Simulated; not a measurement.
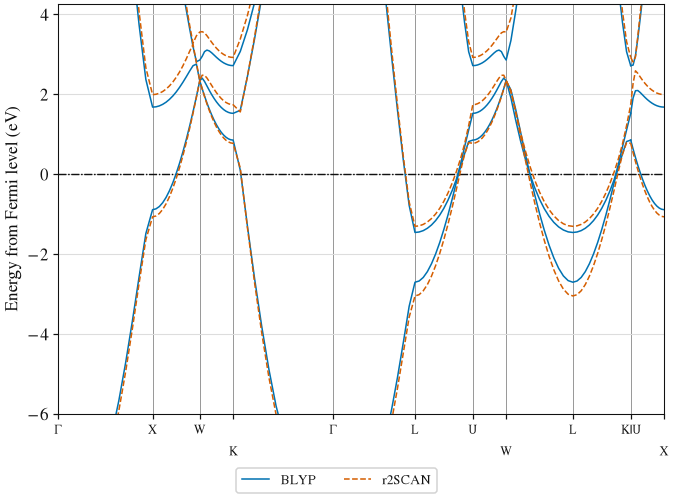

Band structures of fcc Zn, space group Fm-3m, 1 atom in the primitive cell (cubic a = 3.930 Å), by two methods on the same cell. Each is counted from its own Fermi level.

Question: How do the methods compare?

Answer: Both give a metal. Levels within 1 eV of the Fermi level in either run differ by 0.13 eV on average and by 0.23 eV at most (between W and L). Filled levels 1 to 5 eV under it lie 0.11 eV deeper on average in r2SCAN than in BLYP.

Settings. BLYP: built-in PAW, no spin polarisation, no spin-orbit coupling, 12×12×12 k mesh, 420 eV cutoff, Fermi-Dirac smearing of 0.05 eV. r2SCAN: built-in PAW, no spin polarisation, no spin-orbit coupling, 12×12×12 k mesh, 500 eV cutoff, Fermi-Dirac smearing of 0.05 eV.

Bands are joined in order of energy. The cell is at 6 GPa in BLYP and −5 GPa in r2SCAN. The PAW data sets were made with another functional. This isn't the form of Zn at room conditions, which is hcp.

Wall time of the runs: BLYP band structure, 1.1 s; r2SCAN band structure, 2.6 s. They ran on 2 threads of Arm Neoverse V1. Each time covers all that its run computed. The hosts were shared with other jobs. The program was a development build.
